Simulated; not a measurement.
# InS: a trial structure relaxed, part 2 of 2

Where does InS go from the start given, structure reported for this formula (Pnnm, No. 58)?

DFT PBE, scalar-relativistic, plane waves, PAW. The steps go on from the part before.

## Step 4: The relaxation

Input file input.yaml:

```yaml
crystal:
  lattice:
    - [4.7894033044, 0.0, 0.0]
    - [0.0, 10.7261302299, 0.0]
    - [0.0, 0.0, 4.0194993138]
  atoms:
    - { symbol: In, position: [0.1230521629, 0.1203309511, 0.0] }
    - { symbol: In, position: [0.8769478371, 0.8796690489, 0.0] }
    - { symbol: In, position: [0.6230521629, 0.3796690489, 0.5] }
    - { symbol: In, position: [0.3769478371, 0.6203309511, 0.5] }
    - { symbol: S, position: [0.9511249786, 0.3449247087, 0.0] }
    - { symbol: S, position: [0.0488750214, 0.6550752913, 0.0] }
    - { symbol: S, position: [0.4511249786, 0.1550752913, 0.5] }
    - { symbol: S, position: [0.5488750214, 0.8449247087, 0.5] }
basis:
  ecutwfc: 420
kpoints:
  mp_grid: { grid: [6, 4, 8] }
hamiltonian:
  xc: pbe
scf:
  occupations: { method: gaussian, width: 0.02 }
output:
  forces: true
  stress: true
  eigenvalues: true
relax:
  adjacent_minimum: "off"
  f_tol: 0.01
  max_steps: 80
  cell: { stress_tol: 0.05 }
```

Started as:

```console
dft run input.yaml --threads 1 --pin off --max-ram 2560MiB --backend cpu --events-out ev --progress --plain --runs-dir out
```

Log:

```text
Warning: RAYON_NUM_THREADS=1 ignored (pool sized by the plan → 1); use --threads N
[... 9 set-up lines as earlier in the session ...]
Crystal: 8 atoms, lattice volume = 206.489 Å³
Basis set: ecut = 420 eV, 4027 PW (Γ), exchange–correlation on 72×144×54 points (8 copies of the dense FFT grid, shifted against one another)
Bands: 46, of which v1, the nominal top of the filled ones, is band 38 counted from 1 (37 counted from 0)
[... 1 set-up line as earlier in the session ...]
Space group: Pnnm (ITA 58), of the structure as read, at distance tolerance 5.9e-5 Å
k-points: 60 of 192
[... 8 set-up lines as earlier in the session ...]
SCF iter   1: F=—  HF=-26003.741906 eV  |F-HF|=—  |Δ(HF+E_count)|=         —  Δρ=1.69e-3  dr2=1.24e-2  ethr=1.77e-3  ⟨swp⟩=7.0  Hψ=11951  notcnv=0  defer=1
preconditioner: auto → Resta (q_TF=auto, 2.310 Å⁻¹)  ε∞=3.9  [insulator: Δε(μ)=1.395 eV  Ē_g=13.263 eV  σ=0.020 eV  W_gap=1.00  n_scr=42 (ndim 8)  ℏωp=22.5 eV  f_vac=0.001  D(μ)=0.00/eV (n_scr^D=0)  ε∞_Penn≈3.9]
SCF iter   2: F=—  HF=-26003.739395 eV  |F-HF|=—  |Δ(HF+E_count)|=   2.51e-3  Δρ=8.25e-4  dr2=2.50e-3  ethr=1.63e-5  ⟨swp⟩=2.5  Hψ=5777  notcnv=0  defer=164
SCF iter   3: F=—  HF=-26003.739377 eV  |F-HF|=—  |Δ(HF+E_count)|=   1.80e-5  Δρ=1.70e-4  dr2=9.12e-5  ethr=3.29e-6  ⟨swp⟩=2.0  Hψ=3600  notcnv=0  defer=164
SCF iter   4: F=—  HF=-26003.739536 eV  |F-HF|=—  |Δ(HF+E_count)|=   1.59e-4  Δρ=6.22e-5  dr2=1.04e-5  ethr=1.20e-7  ⟨swp⟩=3.0  Hψ=4855  notcnv=0  defer=164
SCF iter   5: F=—  HF=-26003.739544 eV  |F-HF|=—  |Δ(HF+E_count)|=   8.38e-6  Δρ=1.48e-5  dr2=5.65e-7  ethr=1.36e-8  ⟨swp⟩=2.5  Hψ=4228  notcnv=0  defer=164
SCF iter   6: F=-26003.739545 eV  HF=-26003.739545 eV  |F-HF|=3.52e-8  |Δ(HF+E_count)|=   6.44e-7  Δρ=4.38e-6  dr2=5.84e-8  ethr=1.32e-10  ⟨swp⟩=9.6  Hψ=12396  notcnv=0
SCF 1 converged in 6 iterations: F = -26003.739545 eV  dr2 = 5.84e-8
relax step   1: F+E_penalty+E_count = -26003.73954505 eV  Δ(F+E_penalty+E_count) = +0.000e0 eV  max|allowed force component| = 3.325e-2 eV/Å  Δτ_max = 0.0000 Å  P = +0.028 GPa  Ω = 206.489 Å³  (6 SCF iters, dr2 threshold 1.00e-7 eV, accepted)
Crystal: 8 atoms, lattice volume = 206.556 Å³
Basis set: ecut = 420 eV, 4039 PW (Γ), exchange–correlation on 72×144×54 points (8 copies of the dense FFT grid, shifted against one another)
[... 2 set-up lines as earlier in the session ...]
iter 1 solved again at ethr=3.38e-6 eV; its pass at ethr=3.10e-3 eV (dr2=2.57e-3 eV) is discarded
SCF iter   1: F=—  HF=-26003.740185 eV  |F-HF|=—  |Δ(HF+E_count)|=         —  Δρ=1.53e-3  dr2=2.60e-3  ethr=3.38e-6  ⟨swp⟩=3.0  Hψ=14744  notcnv=0
preconditioner: auto → Resta (q_TF=auto, 2.310 Å⁻¹)  ε∞=3.9  [insulator: Δε(μ)=1.428 eV  Ē_g=13.256 eV  σ=0.020 eV  W_gap=1.00  n_scr=42 (ndim 8)  ℏωp=22.5 eV  f_vac=0.001  D(μ)=0.00/eV (n_scr^D=0)  ε∞_Penn≈3.9]
SCF iter   2: F=—  HF=-26003.739536 eV  |F-HF|=—  |Δ(HF+E_count)|=   6.49e-4  Δρ=6.81e-4  dr2=5.26e-4  ethr=3.38e-6  ⟨swp⟩=2.0  Hψ=3901  notcnv=0
SCF iter   3: F=—  HF=-26003.739513 eV  |F-HF|=—  |Δ(HF+E_count)|=   2.25e-5  Δρ=1.50e-4  dr2=4.79e-5  ethr=6.92e-7  ⟨swp⟩=2.4  Hψ=4512  notcnv=0
SCF iter   4: F=—  HF=-26003.739708 eV  |F-HF|=—  |Δ(HF+E_count)|=   1.94e-4  Δρ=2.14e-5  dr2=1.36e-6  ethr=6.30e-8  ⟨swp⟩=2.1  Hψ=3867  notcnv=0
iter 5 did not close the SCF: its close was put off for the readings that it lacked (scf_convergence_deferred on its scf_iter line)
SCF iter   5: F=-26003.739709 eV  HF=-26003.739709 eV  |F-HF|=8.46e-8  |Δ(HF+E_count)|=   1.15e-6  Δρ=6.57e-6  dr2=1.17e-7  ethr=1.79e-9  ⟨swp⟩=2.0  Hψ=4787  notcnv=0
SCF iter   6: F=-26003.739709 eV  HF=-26003.739709 eV  |F-HF|=5.20e-10  |Δ(HF+E_count)|=   1.11e-7  Δρ=1.81e-6  dr2=8.02e-9  ethr=1.53e-10  ⟨swp⟩=2.1  Hψ=9937  notcnv=0
SCF 2 converged in 6 iterations: F = -26003.739709 eV  dr2 = 8.02e-9
relax step   2: F+E_penalty+E_count = -26003.73970890 eV  Δ(F+E_penalty+E_count) = -1.639e-4 eV  max|allowed force component| = 7.433e-2 eV/Å  Δτ_max = 0.0221 Å  P = +0.062 GPa  Ω = 206.556 Å³  energy of the carried Pulay correction = -1.348e-5 eV  (6 SCF iters, dr2 threshold 1.32e-7 eV, accepted)
Crystal: 8 atoms, lattice volume = 206.781 Å³
Basis set: ecut = 420 eV, 4043 PW (Γ), exchange–correlation on 72×144×54 points (8 copies of the dense FFT grid, shifted against one another)
iter 1 solved again at ethr=1.13e-6 eV; its pass at ethr=3.10e-3 eV (dr2=8.61e-4 eV) is discarded
SCF iter   1: F=—  HF=-26003.741319 eV  |F-HF|=—  |Δ(HF+E_count)|=         —  Δρ=8.97e-4  dr2=8.85e-4  ethr=1.13e-6  ⟨swp⟩=3.8  Hψ=14423  notcnv=0
preconditioner: auto → Resta (q_TF=auto, 2.309 Å⁻¹)  ε∞=3.9  [insulator: Δε(μ)=1.430 eV  Ē_g=13.255 eV  σ=0.020 eV  W_gap=1.00  n_scr=42 (ndim 8)  ℏωp=22.5 eV  f_vac=0.000  D(μ)=0.00/eV (n_scr^D=0)  ε∞_Penn≈3.9]
SCF iter   2: F=—  HF=-26003.741103 eV  |F-HF|=—  |Δ(HF+E_count)|=   2.16e-4  Δρ=4.01e-4  dr2=1.77e-4  ethr=1.13e-6  ⟨swp⟩=2.0  Hψ=3913  notcnv=0
SCF iter   3: F=—  HF=-26003.741238 eV  |F-HF|=—  |Δ(HF+E_count)|=   1.35e-4  Δρ=8.62e-5  dr2=1.41e-5  ethr=2.33e-7  ⟨swp⟩=2.0  Hψ=3777  notcnv=0
SCF iter   4: F=—  HF=-26003.741241 eV  |F-HF|=—  |Δ(HF+E_count)|=   2.62e-6  Δρ=1.12e-5  dr2=3.87e-7  ethr=1.85e-8  ⟨swp⟩=2.5  Hψ=3932  notcnv=0
iter 5 did not close the SCF: its close was put off for the readings that it lacked (scf_convergence_deferred on its scf_iter line)
SCF iter   5: F=-26003.741241 eV  HF=-26003.741241 eV  |F-HF|=1.97e-8  |Δ(HF+E_count)|=   2.71e-7  Δρ=3.93e-6  dr2=3.51e-8  ethr=5.09e-10  ⟨swp⟩=2.0  Hψ=5030  notcnv=0
SCF iter   6: F=-26003.741241 eV  HF=-26003.741241 eV  |F-HF|=2.36e-10  |Δ(HF+E_count)|=   2.69e-8  Δρ=1.26e-6  dr2=3.46e-9  ethr=4.62e-11  ⟨swp⟩=1.1  Hψ=8129  notcnv=0
SCF 3 converged in 6 iterations: F = -26003.741241 eV  dr2 = 3.46e-9
relax step   3: F+E_penalty+E_count = -26003.74124093 eV  Δ(F+E_penalty+E_count) = -1.532e-3 eV  max|allowed force component| = 1.428e-2 eV/Å  Δτ_max = 0.0132 Å  P = +0.010 GPa  Ω = 206.781 Å³  energy of the carried Pulay correction = -5.832e-5 eV  (6 SCF iters, dr2 threshold 3.45e-7 eV, accepted)
[... 11 lines left out ...]
relax step   4: F+E_penalty+E_count = -26003.74164968 eV  Δ(F+E_penalty+E_count) = -4.087e-4 eV  max|allowed force component| = 6.823e-3 eV/Å  Δτ_max = 0.0106 Å  P = +0.011 GPa  Ω = 207.570 Å³  energy of the carried Pulay correction = -2.154e-4 eV  (6 SCF iters, dr2 threshold 1.28e-8 eV, accepted)
[... 12 lines left out ...]
relax step   5: F+E_penalty+E_count = -26003.74165586 eV  Δ(F+E_penalty+E_count) = -6.186e-6 eV  max|allowed force component| = 1.635e-2 eV/Å  Δτ_max = 0.0145 Å  P = -0.010 GPa  Ω = 208.736 Å³  energy of the carried Pulay correction = -4.463e-4 eV  (7 SCF iters, accepted)
[... 12 lines left out ...]
relax step   6: F+E_penalty+E_count = -26003.74174296 eV  Δ(F+E_penalty+E_count) = -8.710e-5 eV  max|allowed force component| = 6.424e-3 eV/Å  Δτ_max = 0.0021 Å  P = -0.001 GPa  Ω = 208.666 Å³  energy of the carried Pulay correction = -4.324e-4 eV  (6 SCF iters, dr2 threshold 1.67e-8 eV, accepted)
[... 1 set-up line as earlier in the session ...]
iter 1 solved again at ethr=2.09e-8 eV; its pass at ethr=3.10e-3 eV (dr2=1.59e-5 eV) is discarded
SCF iter   1: F=—  HF=-26003.741944 eV  |F-HF|=—  |Δ(HF+E_count)|=         —  Δρ=2.53e-5  dr2=2.12e-7  ethr=2.09e-8  ⟨swp⟩=3.3  Hψ=20459  notcnv=0
SCF iter   2: F=—  HF=-26003.742171 eV  |F-HF|=—  |Δ(HF+E_count)|=   2.27e-4  Δρ=1.27e-5  dr2=4.96e-8  ethr=2.79e-10  ⟨swp⟩=2.0  Hψ=5030  notcnv=0
SCF iter   3: F=—  HF=-26003.742171 eV  |F-HF|=—  |Δ(HF+E_count)|=   4.97e-7  Δρ=1.97e-6  dr2=1.61e-9  ethr=6.52e-11  ⟨swp⟩=2.0  Hψ=4732  notcnv=0
iter 4 did not close the SCF: its close was put off for the readings that it lacked (scf_convergence_deferred on its scf_iter line)
SCF iter   4: F=-26003.742171 eV  HF=-26003.742171 eV  |F-HF|=2.18e-11  |Δ(HF+E_count)|=   9.46e-9  Δρ=1.45e-7  dr2=2.50e-11  ethr=2.12e-12  ⟨swp⟩=2.0  Hψ=5002  notcnv=0
iter 5 did not close the SCF: its close was put off for the readings that it lacked (scf_convergence_deferred on its scf_iter line)
SCF iter   5: F=-26003.742171 eV  HF=-26003.742171 eV  |F-HF|=1.09e-11  |Δ(HF+E_count)|=  1.46e-11  Δρ=3.89e-8  dr2=2.57e-12  ethr=1.00e-12  ⟨swp⟩=1.0  Hψ=2760  notcnv=0
iter 6 did not close the SCF: its close was put off for the readings that it lacked (scf_convergence_deferred on its scf_iter line)
SCF iter   6: F=-26003.742171 eV  HF=-26003.742171 eV  |F-HF|=1.09e-11  |Δ(HF+E_count)|=    0.00e0  Δρ=7.16e-9  dr2=1.44e-13  ethr=1.00e-12  ⟨swp⟩=1.0  Hψ=2760  notcnv=0
iter 7 did not close the SCF: its close was put off for the readings that it lacked (scf_convergence_deferred on its scf_iter line)
SCF iter   7: F=-26003.742171 eV  HF=-26003.742171 eV  |F-HF|=3.64e-12  |Δ(HF+E_count)|=  1.46e-11  Δρ=2.59e-9  dr2=1.81e-14  ethr=1.00e-12  ⟨swp⟩=1.0  Hψ=2760  notcnv=0
SCF iter   8: F=-26003.742171 eV  HF=-26003.742171 eV  |F-HF|=1.09e-11  |Δ(HF+E_count)|=  1.82e-11  Δρ=5.97e-10  dr2=9.06e-16  ethr=1.00e-12  ⟨swp⟩=1.0  Hψ=5760  notcnv=0
SCF 7 converged in 8 iterations: F = -26003.742171 eV  dr2 = 9.06e-16
relax step   7: F+E_penalty+E_count = -26003.74217149 eV  Δ(F+E_penalty+E_count) = -4.285e-4 eV  max|allowed force component| = 6.386e-3 eV/Å  Δτ_max = 0.0000 Å  P = -0.002 GPa  Ω = 208.666 Å³  stress off target by 2.50e-2 GPa  SCF on the basis re-selected at this cell (its energy is not comparable with the rows above)  (8 SCF iters)
basis re-selected at this cell: Δ(F+E_penalty+E_count) = -4.285e-4 eV, ΔP = -0.001 GPa vs the last step (what re-selecting the basis moved, of the pressure what is left beyond the Pulay correction that the steps carried, after the strain that the cell walked since its last selection, with what the two solves' SCF thresholds leave and, on support functions, any second-order correction that the steps lacked; it is no measure of the basis error at this ecutwfc). This SCF's stress stands 2.50e-2 GPa from its target on what of the cell is left free (relax.cell.stress_tol is 5.00e-2 GPa) and its largest allowed force component is 6.39e-3 eV/Å (relax.f_tol is 1.00e-2 eV/Å): within both
SCF converged after 8 iterations
Free energy (F): -26003.742171 eV
Harris-Foulkes:  -26003.742171 eV  (|F-HF|=1.09e-11)
Internal energy: -26003.742171 eV  (E = F + TS)
E sigma→0 (E₀):  -26003.742171 eV
Fermi energy:    6.797827 eV
--- Per-component energies (eV) ---
  E_band       = -259.262781
  E_kinetic    = 1394.064312
  E_local      = -5800.828262  (includes V_loc(G=0)·N_el)
  E_nonlocal   = 1584.411549
  E_hartree    = 2271.148504
  E_xc         = -1246.534327
  E_vxc        = -742.790348  (∫ρ·V_xc dr)
  E_paw        = -19023.053596  (= ΣΔE_a)
  E_vpaw       = -1236.417149  (= ΣTr[D̂ρ^β])
  E_aug_tail   = 0.000109  (compensation charges beyond the density's cutoff)
  E_ewald      = -5182.950460
  E_smearing   = -0.000000  (= −TS)
  E_closure    = -0.000000  (closes the sum)
  Σ components = -26003.742171   (vs F -26003.742171, Δ=0.00e0)
--- Forces (eV/Å), atoms counted from 1 ---
  atom   1  In     0.00276545    -0.00638581     0.00000000
  atom   2  In    -0.00276545     0.00638581     0.00000000
  atom   3  In     0.00276545     0.00638581     0.00000000
  atom   4  In    -0.00276545    -0.00638581     0.00000000
  atom   5  S     -0.00318356     0.00311579     0.00000000
  atom   6  S      0.00318356    -0.00311579     0.00000000
  atom   7  S     -0.00318356    -0.00311579     0.00000000
  atom   8  S      0.00318356     0.00311579     0.00000000
  max |Σ_I F_I| component: 8.67e-19 eV/Å
--- Stress (GPa, compression-positive) ---
       -0.010635       0.000000      -0.000000
        0.000000       0.024952      -0.000000
       -0.000000      -0.000000      -0.020367
  P = ⅓ Tr σ = -0.0020 GPa (-0.020 kbar)
--- Band table (eV; the first three rows and the last of 60) ---
  k-point 0: bands = ["-8.1603", "-8.1537", "-7.9926", "-7.9020", "-7.8497", "-7.8340", "-7.8276", "-7.7933", "-7.7775", "-7.7749", "-7.7652", "-7.7572", "-7.7184", "-7.7161", "-7.7154", "-7.6370", "-7.6080", "-7.5716", "-7.5145", "-7.4866", "-6.6759", "-6.3708", "-5.2417", "-4.8514", "0.3831", "1.4923", "2.2726", "2.6040", "3.4812", "3.5190", "3.7584", "4.1039", "4.2710", "4.4595", "4.8272", "5.2002", "5.3212", "5.7139", "7.6853", "8.7997", "9.4927", "9.7798", "10.3658", "10.3771", "10.6419", "11.2798"]
  k-point 1: bands = ["-8.1559", "-8.1496", "-7.9879", "-7.9155", "-7.8760", "-7.8631", "-7.8256", "-7.8230", "-7.7877", "-7.7705", "-7.7524", "-7.7378", "-7.7270", "-7.7255", "-7.7018", "-7.6346", "-7.6108", "-7.5879", "-7.5084", "-7.4760", "-6.5486", "-6.2535", "-5.2077", "-4.8326", "0.3269", "1.4421", "2.1811", "2.5479", "3.3947", "3.5156", "3.6259", "3.8425", "4.0829", "4.6053", "4.7055", "5.1323", "5.3595", "5.6425", "7.9738", "8.8451", "9.9876", "10.1495", "10.2237", "10.4204", "10.5008", "10.8579"]
  k-point 2: bands = ["-8.1475", "-8.1383", "-7.9848", "-7.9646", "-7.9397", "-7.9387", "-7.8343", "-7.8081", "-7.8000", "-7.7551", "-7.7396", "-7.7375", "-7.7300", "-7.7127", "-7.6835", "-7.6350", "-7.6170", "-7.6112", "-7.4921", "-7.4617", "-6.2224", "-5.9463", "-5.1493", "-4.8164", "0.1625", "1.2863", "1.5643", "2.7415", "2.7809", "3.3254", "3.5798", "3.8480", "4.0086", "4.6153", "4.8180", "5.0992", "5.3547", "5.4232", "8.4875", "8.9427", "9.0031", "9.8899", "10.2535", "10.5218", "10.6328", "11.4218"]
  k-point 59: bands = ["-8.1409", "-8.1409", "-8.1236", "-8.1236", "-7.9560", "-7.9560", "-7.8443", "-7.8443", "-7.7575", "-7.7575", "-7.7323", "-7.7323", "-7.6898", "-7.6898", "-7.6460", "-7.6460", "-7.6199", "-7.6199", "-7.4589", "-7.4589", "-5.2456", "-5.2456", "-5.0534", "-5.0534", "0.7095", "0.7095", "0.9591", "0.9591", "3.0690", "3.0690", "3.1557", "3.1557", "3.8987", "3.8987", "4.0442", "4.0442", "5.5951", "5.5951", "8.0157", "8.0157", "9.9292", "9.9292", "10.1639", "10.1639", "12.2829", "12.2829"]
--- Relaxed structure (6 steps of the walk, 6 accepted, 1 SCFs on fresh bases) ---
  F+E_penalty+E_count = -26003.74217149 eV   max|allowed force component| = 6.386e-3 eV/Å   (the final SCF, on the basis selected at the relaxed cell)
  cell:  # Å, volume = 208.6660 Å³
    - [4.882578553214885, 0.0, 0.0]
    - [0.0, 10.684292527604676, 0.0]
    - [0.0, 0.0, 3.999969634128902]
  atoms:
    - { symbol: In, position: [0.12096882570748471, 0.12061664740801072, 0.0] }
    - { symbol: In, position: [0.8790311742925153, 0.8793833525919895, 0.0] }
    - { symbol: In, position: [0.6209688257074846, 0.37938335259198924, 0.5] }
    - { symbol: In, position: [0.3790311742925153, 0.6206166474080109, 0.5] }
    - { symbol: S, position: [0.9449932595065883, 0.3446819716011107, 0.0] }
    - { symbol: S, position: [0.05500674049341179, 0.6553180283988895, 0.0] }
    - { symbol: S, position: [0.4449932595065881, 0.15531802839888945, 0.5] }
    - { symbol: S, position: [0.5550067404934119, 0.8446819716011108, 0.5] }
```

Wall time 8.6 min (1 thread of Arm Neoverse N1, shared host); peak memory 0.69 GiB.

The steps of the relaxation:

| step | E - E(step 1) (eV/cell) | largest force component (eV/Å) | pressure (GPa) | volume (Å³) |
| --- | --- | --- | --- | --- |
| 1 | 0.0000 | 0.0333 | 0.03 | 206.49 |
| 2 | -0.0002 | 0.0743 | 0.06 | 206.56 |
| 3 | -0.0017 | 0.0143 | 0.01 | 206.78 |
| 4 | -0.0021 | 0.0068 | 0.01 | 207.57 |
| 5 | -0.0021 | 0.0164 | -0.01 | 208.74 |
| 6 | -0.0022 | 0.0064 | 0.00 | 208.67 |
| 7 | -0.0026 | 0.0064 | 0.00 | 208.67 |

Step 1 is the start. Step 7 repeats the geometry before it on a plane-wave basis chosen anew for that cell, so its energy need not be comparable with the rows above.

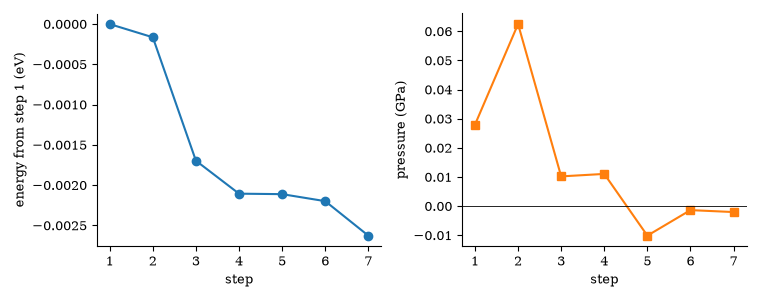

Energy and pressure along the relaxation.

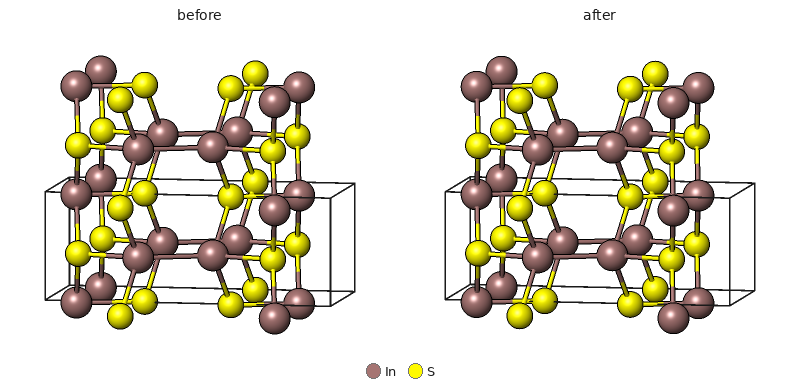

The structure before (left) and after (right) the relaxation, drawn at the same scale.

|  | before | after | change |
| --- | --- | --- | --- |
| a (Å) | 4.789 | 4.883 | +1.9 % |
| b (Å) | 10.726 | 10.684 | -0.4 % |
| c (Å) | 4.019 | 4.000 | -0.5 % |
| volume (Å³/atom) | 25.81 | 26.08 | +1.1 % |
| shortest distance (Å) | 2.546 | 2.543 | -0.1 % |
| space group (0.01 Å) | Pnnm | Pnnm | same |

The run keeps the 8 symmetry operations of the start, so it could not have lowered the symmetry.

## Step 5: Changing settings: symmetry.detect false

Input file input.yaml:

```yaml
crystal:
  lattice:
    - [4.8825785532, 0.0, 0.0]
    - [0.0, 10.6842925276, 0.0]
    - [0.0, 0.0, 3.9999696341]
  atoms:
    - { symbol: In, position: [0.1209688257, 0.1206166474, 0.0] }
    - { symbol: In, position: [0.8790311743, 0.8793833526, 0.0] }
    - { symbol: In, position: [0.6209688257, 0.3793833526, 0.5] }
    - { symbol: In, position: [0.3790311743, 0.6206166474, 0.5] }
    - { symbol: S, position: [0.9449932595, 0.3446819716, 0.0] }
    - { symbol: S, position: [0.0550067405, 0.6553180284, 0.0] }
    - { symbol: S, position: [0.4449932595, 0.1553180284, 0.5] }
    - { symbol: S, position: [0.5550067405, 0.8446819716, 0.5] }
  symmetry: { detect: false }
basis:
  ecutwfc: 420
kpoints:
  mp_grid: { grid: [6, 4, 8] }
hamiltonian:
  xc: pbe
scf:
  occupations: { method: gaussian, width: 0.02 }
output:
  forces: true
  eigenvalues: true
  stress: true
```

Started as:

```console
dft run input.yaml --threads 1 --pin off --max-ram 2560MiB --backend cpu --events-out ev --progress --plain --runs-dir out
```

Log, cut to the lines that bear on the results:

```text
Warning: RAYON_NUM_THREADS=1 ignored (pool sized by the plan → 1); use --threads N
[...]
[... 4 set-up lines as earlier in the session ...]
[...]
Crystal: 8 atoms, lattice volume = 208.666 Å³
Basis set: ecut = 420 eV, 4095 PW (Γ), exchange–correlation on 72×144×54 points (8 copies of the dense FFT grid, shifted against one another)
Bands: 46, of which v1, the nominal top of the filled ones, is band 38 counted from 1 (37 counted from 0)
Symmetry: 1 space group operations
k-points: 100 of 192 (time reversal used)
[...]
SCF iter   1: F=—  HF=-26003.744217 eV  |F-HF|=—  |Δ(HF+E_count)|=         —  Δρ=1.65e-3  dr2=1.13e-2  ethr=1.77e-3  ⟨swp⟩=7.1  Hψ=19672  notcnv=0  defer=4
[...]
SCF iter   6: F=-26003.742171 eV  HF=-26003.742171 eV  |F-HF|=3.76e-8  |Δ(HF+E_count)|=   6.79e-7  Δρ=4.20e-6  dr2=5.06e-8  ethr=1.32e-10  ⟨swp⟩=9.5  Hψ=19900  notcnv=0
[...]
SCF converged after 6 iterations
Free energy (F): -26003.742171 eV
[...]
E sigma→0 (E₀):  -26003.742171 eV
Fermi energy:    6.797838 eV
[...]
--- Forces (eV/Å), atoms counted from 1 ---
  atom   1  In     0.00276936    -0.00647979     0.00000005
  atom   2  In    -0.00276881     0.00647954    -0.00000003
  atom   3  In     0.00276873     0.00647943     0.00000006
  atom   4  In    -0.00276842    -0.00647888    -0.00000013
  atom   5  S     -0.00320275     0.00314050    -0.00000021
  atom   6  S      0.00320294    -0.00314071     0.00000007
  atom   7  S     -0.00320286    -0.00314053    -0.00000008
  atom   8  S      0.00320276     0.00314037    -0.00000000
[...]
--- Stress (GPa, compression-positive) ---
       -0.010705       0.000000      -0.000001
        0.000000       0.024954       0.000000
       -0.000001       0.000000      -0.020347
  P = ⅓ Tr σ = -0.0020 GPa (-0.020 kbar)
--- Band table (eV; the first three rows and the last of 100) ---
[...]
```

Run time: 2.3 min. Hardware: 1 thread of Arm Neoverse N1, shared host; peak memory 0.82 GiB.

```tsv
run	ending	energy change	pressure (GPa)	gap (eV)	force (eV/Å)	cycles	time
step 4	converged	0	0.0	1.50	0.01	-	8.6 min
variant	converged	0.0 meV/atom	0.0	1.50	0.01	6	2.3 min
```

Same state: the changed use of symmetry leaves the energy within 0.5 meV/atom.

## Step 6: Results

The summary covers parts 1 to 2. Changes of volume or cell count from the first structure of part 1.

Formation energies count from the elements, computed with the same settings in runs not shown here.

| quantity | value |
| --- | --- |
| cell | a = 4.883 Å, b = 10.684 Å, c = 4.000 Å, α = 90.00°, β = 90.00°, γ = 90.00° |
| space group | Pnnm (No. 58) |
| volume | 26.08 Å³/atom |
| gap on the mesh | 1.50 eV |
| formation energy from the elements | -0.515 eV/atom |

In words: The space group stayed Pnnm, and from the first guess the volume went from 23.29 to 26.08 Å³/atom. With -0.52 eV/atom it lies under the elements, which doesn't yet make it stable against other compounds of them.

These are semilocal Kohn-Sham gaps, which aren't the measured quantity. Such gaps usually fall short of the measured ones.
